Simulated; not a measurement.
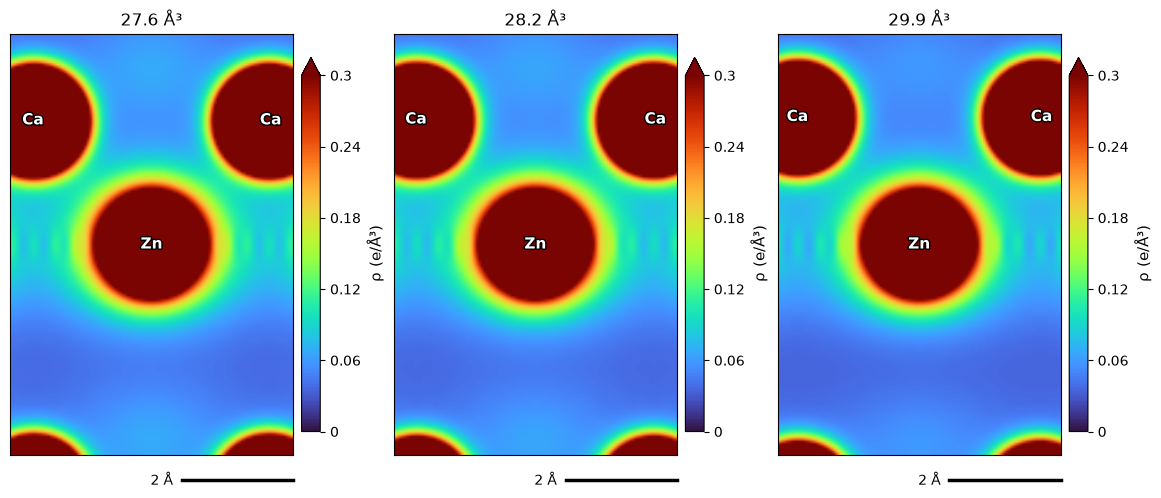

CaZn. The valence charge density (pseudo) of cells scaled evenly to different volumes (given per atom above each panel), on the (110) plane of each (indices in the axes of the cell below), at one length scale and on one colour scale.

A structure from a database of computed crystals, not necessarily the ambient phase.

All numbers below come from Kohn-Sham DFT of a periodic cell, PBE, built-in PAW.

Core electrons are frozen (PAW), and the valence fields are smoothed inside the atomic spheres.

The largest cell:

```
Zn Ca
1.0
     3.96973    0.00000    0.00000
    -1.98487    3.43789    0.00000
     0.00000    0.00000    4.38762
Zn Ca
1 1
Direct
  0.66667 0.33333 0.50000
  0.00000 0.00000 0.00000
```

| volume (Å³/atom) | Ca–Zn contact in the plane (Å) | ρ at its midpoint (e/Å³) | pressure (GPa) | 
| --- | --- | --- | --- |
| 27.64 | 3.089 | 0.111 | 0.9 | 
| 28.21 | 3.110 | 0.108 | 0.3 | 
| 29.36 | 3.152 | ? | ? | 
| 29.94 | 3.173 | 0.100 | −1.2 | 

### Estimate the missing row, and compare with the calculation.

Over the known rows ln ρ falls by 1.24 per Å of Ca–Zn distance (a least-squares line), which gives 0.103 e/Å³ at 3.152 Å; the calculation gives 0.102 e/Å³. For the pressure, a straight line in volume between the neighbouring rows gives −0.7 GPa; the calculation gives −0.8.

Cost: 4 timed runs behind this (PBE single point; inputs of 2 atoms) took 2.4 to 2.7 s of wall time each, on 2 threads of Arm Neoverse V1. Launch command: `dft run input.yaml --threads 2 --pin off --max-ram 5120MiB --backend cpu --events-out ev --progress --plain --runs-dir out`. The hosts were shared, and the program was a development build.
